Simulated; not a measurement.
## Geometry relaxation, with input and output: NbN (part 4 of 4)

NbN (slab, 42 atoms in the cell); DFT PBE, scalar-relativistic, plane waves, PAW, no spin polarisation; cutoff 420 eV, 3×8×1 k-mesh, Gaussian smearing of 0.1 eV. The structure derives from an entry of the Crystallography Open Database. The input holds or restrains some coordinates. It belongs to a series of runs on one base structure; here: stripe over 1.5 of 3 cells, two steps.

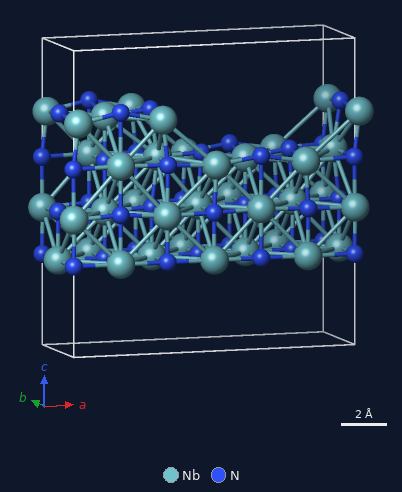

Fig. 1: The geometry at step 6 of the log (ball-and-stick view of the cell of the calculation, with the vacuum cut short, seen slightly off an axis).

Output, continued:
```
--- Relaxed structure (11 steps of the walk, 9 accepted, 0 SCFs on fresh bases) ---
  F+E_penalty+E_count = -103691.48421604 eV   max|allowed force component| = 1.240e-2 eV/Å
  atoms:
    - { symbol: Nb, position: [0.16666666666666669, 0.0, 0.08050529590000001] }
    - { symbol: N, position: [1.666666804567285e-11, 0.0, 0.08050529590000001] }
    - { symbol: Nb, position: [0.16666666666666669, 0.5, 0.19398467155898066] }
    - { symbol: N, position: [0.0009495801562112007, 0.5, 0.19985256705294582] }
    - { symbol: Nb, position: [0.0015045967760891612, 0.0, 0.1933942520342139] }
    - { symbol: N, position: [0.16666666666666669, 0.0, 0.19970473889273754] }
    - { symbol: Nb, position: [1.666666804567285e-11, 0.5, 0.08050529590000001] }
    - { symbol: N, position: [0.16666666666666669, 0.5, 0.08050529590000001] }
    - { symbol: Nb, position: [0.5000000000166668, 0.0, 0.08050529590000001] }
    - { symbol: N, position: [0.3333333333166667, 0.0, 0.08050529590000001] }
    - { symbol: Nb, position: [0.4974115396729584, 0.5, 0.19852174352774574] }
    - { symbol: N, position: [0.33238375317712215, 0.5, 0.19985256705294582] }
    - { symbol: Nb, position: [0.33182873655724426, 0.0, 0.1933942520342139] }
    - { symbol: N, position: [0.49878455540806343, 0.0, 0.19541824349055992] }
    - { symbol: Nb, position: [0.3333333333166667, 0.5, 0.08050529590000001] }
    - { symbol: N, position: [0.5000000000166668, 0.5, 0.08050529590000001] }
    - { symbol: Nb, position: [0.8333333333166667, 0.0, 0.08050529590000001] }
    - { symbol: N, position: [0.6666666666666669, 0.0, 0.08050529590000001] }
    - { symbol: Nb, position: [0.8359217936603748, 0.5, 0.19852174352774574] }
    - { symbol: N, position: [0.6666666666666669, 0.5, 0.19478814330813454] }
    - { symbol: Nb, position: [0.6666666666666669, 0.0, 0.1991585786502746] }
    - { symbol: N, position: [0.8345487779252702, 0.0, 0.19541824349055992] }
    - { symbol: Nb, position: [0.6666666666666669, 0.5, 0.08050529590000001] }
    - { symbol: N, position: [0.8333333333166667, 0.5, 0.08050529590000001] }
    - { symbol: Nb, position: [0.16666666666666669, 0.0, 0.31909417033623505] }
    - { symbol: N, position: [-0.0013466082391205296, 0.0, 0.3162016816261534] }
    - { symbol: Nb, position: [-0.02120801516674115, 0.5, 0.3226934518904954] }
    - { symbol: N, position: [0.16666666666666669, 0.5, 0.3166689308145148] }
    - { symbol: Nb, position: [0.5074307109064128, 0.0, 0.3104251171362361] }
    - { symbol: N, position: [0.33467994157245384, 0.0, 0.3162016816261534] }
    - { symbol: Nb, position: [0.3545413485000745, 0.5, 0.3226934518904954] }
    - { symbol: N, position: [0.5098910053655524, 0.5, 0.32486778581524195] }
    - { symbol: Nb, position: [0.8259026224269207, 0.0, 0.3104251171362361] }
    - { symbol: N, position: [0.6666666666666669, 0.0, 0.32715449744005914] }
    - { symbol: Nb, position: [0.6666666666666669, 0.5, 0.30801885652058114] }
    - { symbol: N, position: [0.8234423279677808, 0.5, 0.32486778581524195] }
    - { symbol: Nb, position: [0.16666666666666669, 0.5, 0.42553697133457274] }
    - { symbol: N, position: [0.005161739484205695, 0.5, 0.4373142823825115] }
    - { symbol: Nb, position: [0.015968658058005708, 0.0, 0.4263074905541789] }
    - { symbol: N, position: [0.16666666666666669, 0.0, 0.4482886212978416] }
    - { symbol: N, position: [0.32817159384912764, 0.5, 0.4373142823825115] }
    - { symbol: Nb, position: [0.31736467527532763, 0.0, 0.4263074905541789] }
```

Trajectory as extended XYZ (Å, eV, eV/Å), 5 of the 11 frames kept, from step=1 to step=11:
```
42
Lattice="13.2646 0.0000 0.0000 0.0000 4.4215 0.0000 0.0000 0.0000 18.6323" Properties=species:S:1:pos:R:3:forces:R:3 step=1 energy=-103688.76809
Nb    2.2108    0.0000    1.5000    0.0000   0.0000   2.2710
N     0.0000    0.0000    1.5000   -0.0294   0.0000  -1.3594
Nb    2.2108    2.2108    3.7108    0.0000   0.0000  -0.5761
N     0.0000    2.2108    3.7108   -0.1203   0.0000  -1.0011
Nb    0.0000    0.0000    3.7108   -0.0271   0.0000  -0.8193
N     2.2108    0.0000    3.7108    0.0000   0.0000  -0.7295
Nb    0.0000    2.2108    1.5000   -0.2680   0.0000   2.2764
N     2.2108    2.2108    1.5000    0.0000   0.0000  -1.1547
Nb    6.6323    0.0000    1.5000    0.2312   0.0000   2.0538
N     4.4215    0.0000    1.5000    0.0294   0.0000  -1.3594
Nb    6.6323    2.2108    3.7108   -0.0438   0.0000  -0.1464
N     4.4215    2.2108    3.7108    0.1203   0.0000  -1.0011
Nb    4.4215    0.0000    3.7108    0.0271   0.0000  -0.8193
N     6.6323    0.0000    3.7108   -0.0328   0.0000  -0.3529
Nb    4.4215    2.2108    1.5000    0.2680   0.0000   2.2764
N     6.6323    2.2108    1.5000   -0.1171   0.0000  -1.6438
Nb   11.0539    0.0000    1.5000   -0.2312   0.0000   2.0538
N     8.8431    0.0000    1.5000    0.0000   0.0000  -1.5453
Nb   11.0539    2.2108    3.7108    0.0438   0.0000  -0.1464
N     8.8431    2.2108    3.7108    0.0000   0.0000  -0.0077
Nb    8.8431    0.0000    3.7108    0.0000   0.0000  -0.3470
N    11.0539    0.0000    3.7108    0.0328   0.0000  -0.3529
Nb    8.8431    2.2108    1.5000    0.0000   0.0000   1.8943
N    11.0539    2.2108    1.5000    0.1171   0.0000  -1.6438
Nb    2.2108    0.0000    5.9215    0.0000   0.0000   0.8785
N     0.0000    0.0000    5.9215   -0.0518   0.0000   1.1258
Nb    0.0000    2.2108    5.9215   -0.7605   0.0000   1.3406
N     2.2108    2.2108    5.9215    0.0000   0.0000   1.2274
Nb    6.6323    0.0000    5.9215    0.4137   0.0000  -0.6269
N     4.4215    0.0000    5.9215    0.0518   0.0000   1.1258
Nb    4.4215    2.2108    5.9215    0.7605   0.0000   1.3406
N     6.6323    2.2108    5.9215    0.2362   0.0000   0.8443
Nb   11.0539    0.0000    5.9215   -0.4137   0.0000  -0.6269
N     8.8431    0.0000    5.9215    0.0000   0.0000   1.3674
Nb    8.8431    2.2108    5.9215    0.0000   0.0000  -1.6888
N    11.0539    2.2108    5.9215   -0.2362   0.0000   0.8443
Nb    2.2108    2.2108    8.1323    0.0000   0.0000  -2.2412
N     0.0000    2.2108    8.1323   -0.2435   0.0000   0.9939
Nb    0.0000    0.0000    8.1323    1.9954   0.0000  -2.9377
N     2.2108    0.0000    8.1323    0.0000   0.0000   1.1573
N     4.4215    2.2108    8.1323    0.2435   0.0000   0.9939
Nb    4.4215    0.0000    8.1323   -1.9954   0.0000  -2.9377
42
Lattice="13.2646 0.0000 0.0000 0.0000 4.4215 0.0000 0.0000 0.0000 18.6323" Properties=species:S:1:pos:R:3:forces:R:3 step=3 energy=-103691.23415
Nb    2.2108    0.0000    1.5000    0.0000   0.0000   1.8747
N     0.0000    0.0000    1.5000   -0.0491   0.0000  -1.8849
Nb    2.2108    2.2108    3.6475    0.0000   0.0000   0.0095
N    -0.0124    2.2108    3.6540   -0.0024   0.0000   0.0443
Nb   -0.0043    0.0000    3.6143    0.0656   0.0000  -0.1403
N     2.2108    0.0000    3.6696    0.0000   0.0000   0.3655
Nb    0.0000    2.2108    1.5000   -0.1115   0.0000   1.6190
N     2.2108    2.2108    1.5000    0.0000   0.0000  -1.6352
Nb    6.6323    0.0000    1.5000   -0.0969   0.0000   1.2457
N     4.4215    0.0000    1.5000    0.0491   0.0000  -1.8849
Nb    6.6297    2.2108    3.7104   -0.2334   0.0000  -0.1607
N     4.4339    2.2108    3.6540    0.0024   0.0000   0.0443
Nb    4.4258    0.0000    3.6143   -0.0656   0.0000  -0.1403
N     6.6347    0.0000    3.6349   -0.0688   0.0000   0.0484
Nb    4.4215    2.2108    1.5000    0.1115   0.0000   1.6190
N     6.6323    2.2108    1.5000   -0.0745   0.0000  -1.3194
Nb   11.0539    0.0000    1.5000    0.0969   0.0000   1.2457
N     8.8431    0.0000    1.5000    0.0000   0.0000  -1.0947
Nb   11.0564    2.2108    3.7104    0.2334   0.0000  -0.1607
N     8.8431    2.2108    3.6413    0.0000   0.0000  -0.1441
Nb    8.8431    0.0000    3.7257    0.0000   0.0000   0.0325
N    11.0515    0.0000    3.6349    0.0688   0.0000   0.0484
Nb    8.8431    2.2108    1.5000    0.0000   0.0000   1.2110
N    11.0539    2.2108    1.5000    0.0745   0.0000  -1.3194
Nb    2.2108    0.0000    5.9563    0.0000   0.0000  -0.9249
N    -0.0248    0.0000    5.8928    0.1431   0.0000  -0.3729
Nb   -0.1248    2.2108    6.0009   -0.7889   0.0000  -0.0911
N     2.2108    2.2108    5.8931    0.0000   0.0000  -0.3374
Nb    6.7131    0.0000    5.7875    0.2758   0.0000  -0.0569
N     4.4464    0.0000    5.8928   -0.1431   0.0000  -0.3729
Nb    4.5464    2.2108    6.0009    0.7889   0.0000  -0.0911
N     6.7094    2.2108    5.9995   -0.0935   0.0000   0.1665
Nb   10.9730    0.0000    5.7875   -0.2758   0.0000  -0.0569
N     8.8431    0.0000    6.0746    0.0000   0.0000   0.1965
Nb    8.8431    2.2108    5.7338    0.0000   0.0000   0.2982
N    10.9768    2.2108    5.9995    0.0935   0.0000   0.1665
Nb    2.2108    2.2108    7.9162    0.0000   0.0000   0.4750
N     0.0297    2.2108    8.1780    0.2723   0.0000  -0.3160
Nb    0.2069    0.0000    7.9109   -0.2410   0.0000   0.9630
N     2.2108    0.0000    8.2989    0.0000   0.0000   0.1782
N     4.3919    2.2108    8.1780   -0.2723   0.0000  -0.3160
Nb    4.2147    0.0000    7.9109    0.2410   0.0000   0.9630
42
Lattice="13.2646 0.0000 0.0000 0.0000 4.4215 0.0000 0.0000 0.0000 18.6323" Properties=species:S:1:pos:R:3:forces:R:3 step=6 energy=-103691.47545
Nb    2.2108    0.0000    1.5000    0.0000   0.0000   2.0513
N     0.0000    0.0000    1.5000   -0.1079   0.0000  -2.0185
Nb    2.2108    2.2108    3.6196    0.0000   0.0000  -0.0239
N     0.0021    2.2108    3.7019    0.0661   0.0000   0.0331
Nb    0.0121    0.0000    3.5995    0.0262   0.0000   0.0487
N     2.2108    0.0000    3.7223    0.0000   0.0000  -0.1297
Nb    0.0000    2.2108    1.5000   -0.1163   0.0000   1.9183
N     2.2108    2.2108    1.5000    0.0000   0.0000  -1.9277
Nb    6.6323    0.0000    1.5000    0.0000   0.0000   1.2806
N     4.4215    0.0000    1.5000    0.1079   0.0000  -2.0185
Nb    6.6061    2.2108    3.7043    0.0069   0.0000  -0.0204
N     4.4195    2.2108    3.7019   -0.0661   0.0000   0.0331
Nb    4.4095    0.0000    3.5995   -0.0262   0.0000   0.0487
N     6.6204    0.0000    3.6434   -0.0171   0.0000   0.0054
Nb    4.4215    2.2108    1.5000    0.1163   0.0000   1.9183
N     6.6323    2.2108    1.5000   -0.0129   0.0000  -1.2682
Nb   11.0539    0.0000    1.5000    0.0000   0.0000   1.2806
N     8.8431    0.0000    1.5000    0.0000   0.0000  -1.0628
Nb   11.0801    2.2108    3.7043   -0.0069   0.0000  -0.0204
N     8.8431    2.2108    3.6381    0.0000   0.0000  -0.0339
Nb    8.8431    0.0000    3.7250    0.0000   0.0000  -0.0836
N    11.0658    0.0000    3.6434    0.0171   0.0000   0.0054
Nb    8.8431    2.2108    1.5000    0.0000   0.0000   1.0708
N    11.0539    2.2108    1.5000    0.0129   0.0000  -1.2682
Nb    2.2108    0.0000    5.9324    0.0000   0.0000   0.0476
N    -0.0226    0.0000    5.8834    0.0324   0.0000  -0.0070
Nb   -0.2726    2.2108    5.9942   -0.0805   0.0000   0.0355
N     2.2108    2.2108    5.8848    0.0000   0.0000   0.0073
Nb    6.7371    0.0000    5.7895   -0.0322   0.0000  -0.0114
N     4.4442    0.0000    5.8834   -0.0324   0.0000  -0.0070
Nb    4.6941    2.2108    5.9942    0.0805   0.0000   0.0355
N     6.7639    2.2108    6.0660   -0.0674   0.0000  -0.0738
Nb   10.9490    0.0000    5.7895    0.0322   0.0000  -0.0114
N     8.8431    0.0000    6.1099    0.0000   0.0000  -0.0114
Nb    8.8431    2.2108    5.7447    0.0000   0.0000   0.0687
N    10.9222    2.2108    6.0660    0.0674   0.0000  -0.0738
Nb    2.2108    2.2108    7.9082    0.0000   0.0000   0.1174
N     0.0615    2.2108    8.1300    0.0639   0.0000   0.0348
Nb    0.2142    0.0000    7.9322   -0.0362   0.0000   0.0218
N     2.2108    0.0000    8.3469    0.0000   0.0000  -0.0469
N     4.3601    2.2108    8.1300   -0.0639   0.0000   0.0348
Nb    4.2073    0.0000    7.9322    0.0362   0.0000   0.0218
42
Lattice="13.2646 0.0000 0.0000 0.0000 4.4215 0.0000 0.0000 0.0000 18.6323" Properties=species:S:1:pos:R:3:forces:R:3 step=9 energy=-103691.48229
Nb    2.2108    0.0000    1.5000    0.0000   0.0000   2.0282
N     0.0000    0.0000    1.5000   -0.1227   0.0000  -1.9733
Nb    2.2108    2.2108    3.6168    0.0000   0.0000  -0.0118
N     0.0102    2.2108    3.7128    0.0146   0.0000   0.0367
Nb    0.0175    0.0000    3.6053    0.0019   0.0000  -0.0352
N     2.2108    0.0000    3.7174    0.0000   0.0000   0.0090
Nb    0.0000    2.2108    1.5000   -0.1253   0.0000   1.9551
N     2.2108    2.2108    1.5000    0.0000   0.0000  -1.9090
Nb    6.6323    0.0000    1.5000   -0.0105   0.0000   1.3020
N     4.4215    0.0000    1.5000    0.1227   0.0000  -1.9733
Nb    6.5987    2.2108    3.6993    0.0257   0.0000  -0.0034
N     4.4113    2.2108    3.7128   -0.0146   0.0000   0.0367
Nb    4.4041    0.0000    3.6053   -0.0019   0.0000  -0.0352
N     6.6189    0.0000    3.6404   -0.0182   0.0000   0.0059
Nb    4.4215    2.2108    1.5000    0.1253   0.0000   1.9551
N     6.6323    2.2108    1.5000   -0.0066   0.0000  -1.3080
Nb   11.0539    0.0000    1.5000    0.0105   0.0000   1.3020
N     8.8431    0.0000    1.5000    0.0000   0.0000  -1.1327
Nb   11.0875    2.2108    3.6993   -0.0257   0.0000  -0.0034
N     8.8431    2.2108    3.6338    0.0000   0.0000  -0.0278
Nb    8.8431    0.0000    3.7162    0.0000   0.0000  -0.0463
N    11.0673    0.0000    3.6404    0.0182   0.0000   0.0059
Nb    8.8431    2.2108    1.5000    0.0000   0.0000   1.0777
N    11.0539    2.2108    1.5000    0.0066   0.0000  -1.3080
Nb    2.2108    0.0000    5.9420    0.0000   0.0000  -0.0004
N    -0.0169    0.0000    5.8874   -0.0228   0.0000   0.0097
Nb   -0.2782    2.2108    6.0055    0.0005   0.0000   0.0028
N     2.2108    2.2108    5.9030    0.0000   0.0000  -0.0644
Nb    6.7330    0.0000    5.7842   -0.0238   0.0000   0.0035
N     4.4384    0.0000    5.8874    0.0228   0.0000   0.0097
Nb    4.6997    2.2108    6.0055   -0.0005   0.0000   0.0028
N     6.7606    2.2108    6.0544    0.0320   0.0000  -0.0231
Nb   10.9531    0.0000    5.7842    0.0238   0.0000   0.0035
N     8.8431    0.0000    6.1001    0.0000   0.0000  -0.0012
Nb    8.8431    2.2108    5.7420    0.0000   0.0000   0.0173
N    10.9256    2.2108    6.0544   -0.0320   0.0000  -0.0231
Nb    2.2108    2.2108    7.9287    0.0000   0.0000  -0.0140
N     0.0662    2.2108    8.1370   -0.0091   0.0000   0.0472
Nb    0.2114    0.0000    7.9379    0.0003   0.0000   0.0022
N     2.2108    0.0000    8.3464    0.0000   0.0000   0.0311
N     4.3553    2.2108    8.1370    0.0091   0.0000   0.0472
Nb    4.2102    0.0000    7.9379   -0.0003   0.0000   0.0022
42
Lattice="13.2646 0.0000 0.0000 0.0000 4.4215 0.0000 0.0000 0.0000 18.6323" Properties=species:S:1:pos:R:3:forces:R:3 step=11 energy=-103691.48422
Nb    2.2108    0.0000    1.5000    0.0000   0.0000   2.0308
N     0.0000    0.0000    1.5000   -0.1243   0.0000  -1.9709
Nb    2.2108    2.2108    3.6144    0.0000   0.0000  -0.0043
N     0.0126    2.2108    3.7237    0.0019   0.0000  -0.0010
Nb    0.0200    0.0000    3.6034    0.0017   0.0000  -0.0087
N     2.2108    0.0000    3.7210    0.0000   0.0000   0.0017
Nb    0.0000    2.2108    1.5000   -0.1298   0.0000   1.9852
N     2.2108    2.2108    1.5000    0.0000   0.0000  -1.9323
Nb    6.6323    0.0000    1.5000   -0.0058   0.0000   1.3188
N     4.4215    0.0000    1.5000    0.1243   0.0000  -1.9709
Nb    6.5980    2.2108    3.6989   -0.0025   0.0000  -0.0050
N     4.4089    2.2108    3.7237   -0.0019   0.0000  -0.0010
Nb    4.4016    0.0000    3.6034   -0.0017   0.0000  -0.0087
N     6.6162    0.0000    3.6411    0.0014   0.0000  -0.0034
Nb    4.4215    2.2108    1.5000    0.1298   0.0000   1.9852
N     6.6323    2.2108    1.5000   -0.0049   0.0000  -1.3126
Nb   11.0539    0.0000    1.5000    0.0058   0.0000   1.3188
N     8.8431    0.0000    1.5000    0.0000   0.0000  -1.1706
Nb   11.0882    2.2108    3.6989    0.0025   0.0000  -0.0050
N     8.8431    2.2108    3.6294    0.0000   0.0000  -0.0015
Nb    8.8431    0.0000    3.7108    0.0000   0.0000  -0.0124
N    11.0700    0.0000    3.6411   -0.0014   0.0000  -0.0034
Nb    8.8431    2.2108    1.5000    0.0000   0.0000   1.0626
N    11.0539    2.2108    1.5000    0.0049   0.0000  -1.3126
Nb    2.2108    0.0000    5.9455    0.0000   0.0000   0.0035
N    -0.0179    0.0000    5.8916   -0.0022   0.0000   0.0007
Nb   -0.2813    2.2108    6.0125   -0.0077   0.0000   0.0107
N     2.2108    2.2108    5.9003    0.0000   0.0000  -0.0119
Nb    6.7309    0.0000    5.7839   -0.0047   0.0000  -0.0038
N     4.4394    0.0000    5.8916    0.0022   0.0000   0.0007
Nb    4.7029    2.2108    6.0125    0.0077   0.0000   0.0107
N     6.7635    2.2108    6.0530    0.0015   0.0000  -0.0069
Nb   10.9553    0.0000    5.7839    0.0047   0.0000  -0.0038
N     8.8431    0.0000    6.0956    0.0000   0.0000  -0.0005
Nb    8.8431    2.2108    5.7391    0.0000   0.0000   0.0071
N    10.9227    2.2108    6.0530   -0.0015   0.0000  -0.0069
Nb    2.2108    2.2108    7.9287    0.0000   0.0000   0.0049
N     0.0685    2.2108    8.1482   -0.0117   0.0000   0.0017
Nb    0.2118    0.0000    7.9431   -0.0031   0.0000   0.0058
N     2.2108    0.0000    8.3527    0.0000   0.0000   0.0019
N     4.3531    2.2108    8.1482    0.0117   0.0000   0.0017
Nb    4.2097    0.0000    7.9431    0.0031   0.0000   0.0058
```

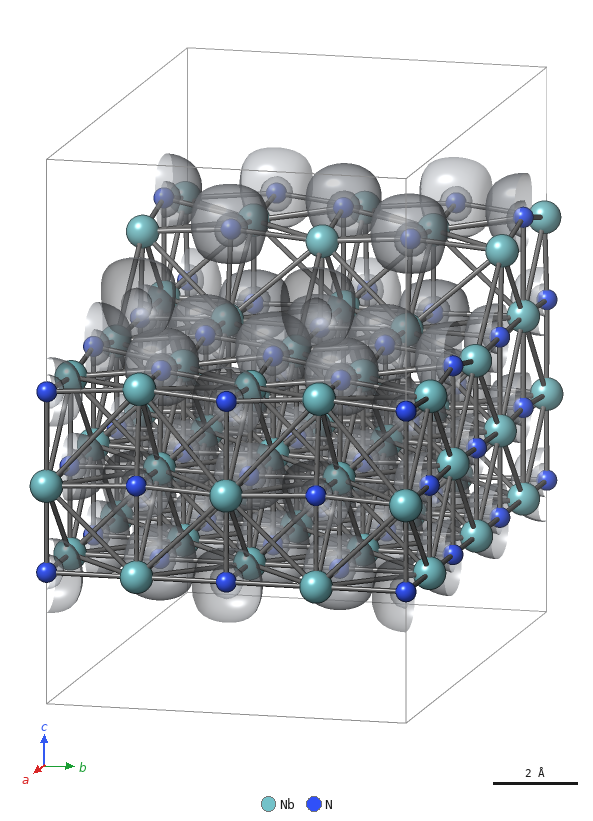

Fig. 2: Isosurface of the electron localisation function at 0.65 (grey), seen slightly off an axis. Core shells and regions of very low density are left out. Sticks mark near contacts. Values along some short contacts: Nb–N (2.03 Å): the ELF peaks at about 0.80 in the valence shell of N, 0.6 Å from its nucleus, and drops to about 0.30 between the two atoms (no shared pair; the contact is polar). Nb–Nb (2.83 Å): the ELF is about 0.30 at the midpoint (no localised pair between them). The fields are those of the smooth PAW valence density.

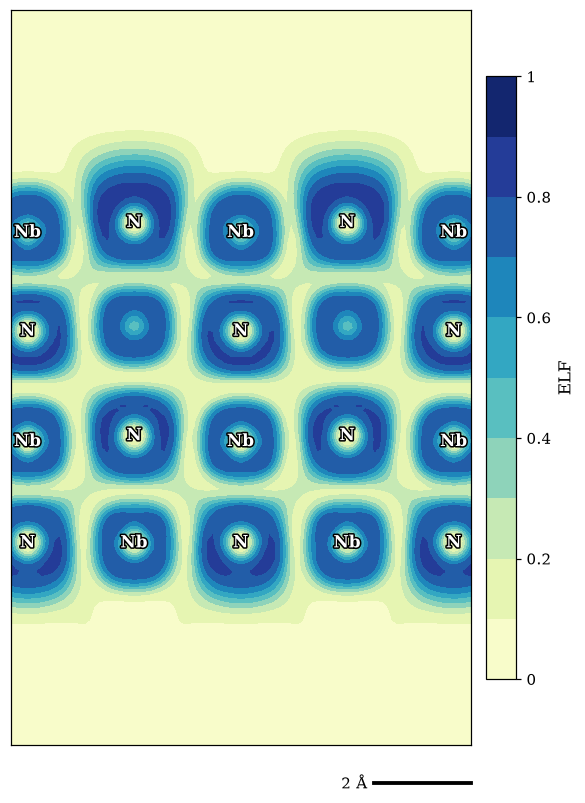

Fig. 3: Electron localisation function on the (100) plane of the calculation cell, a cut from vacuum to vacuum. The section cuts through N and Nb sites. Nb–N (2.10 Å): the ELF peaks at about 0.80 in the valence shell of N, 0.6 Å from its nucleus, and drops to about 0.20 between the two atoms (a polar contact without a shared pair, in a metal). Nb–N (2.21 Å): the ELF peaks at about 0.80 in the valence shell of N, 0.6 Å from its nucleus, and drops to about 0.15 between the two atoms (no shared pair; the contact is polar). Nb–N (2.21 Å): the ELF peaks at about 0.80 in the valence shell of N, 0.6 Å from its nucleus, and drops to about 0.15 between the two atoms; a polar contact without a shared pair, in a metal. Nb–N (2.29 Å): the ELF peaks at about 0.80 in the valence shell of N, 0.6 Å from its nucleus, and drops to about 0.15 between the two atoms (a polar contact without a shared pair, in a metal). The strong features right at Nb lie inside the PAW spheres (semicore, d or f shells) and say nothing about bonding.

Cost: a run of the PBE relaxation behind this (42 atoms in its input) took 8.5 min of wall time on 4 threads of Intel Xeon 6975P-C (Granite Rapids), with a peak memory of 5.3 GiB. Launch command: `dft run input.yaml --threads 4 --pin off --max-ram 11264MiB --backend cpu --events-out ev --progress --plain --runs-dir out`. The host was shared with other jobs. The program was a development build.
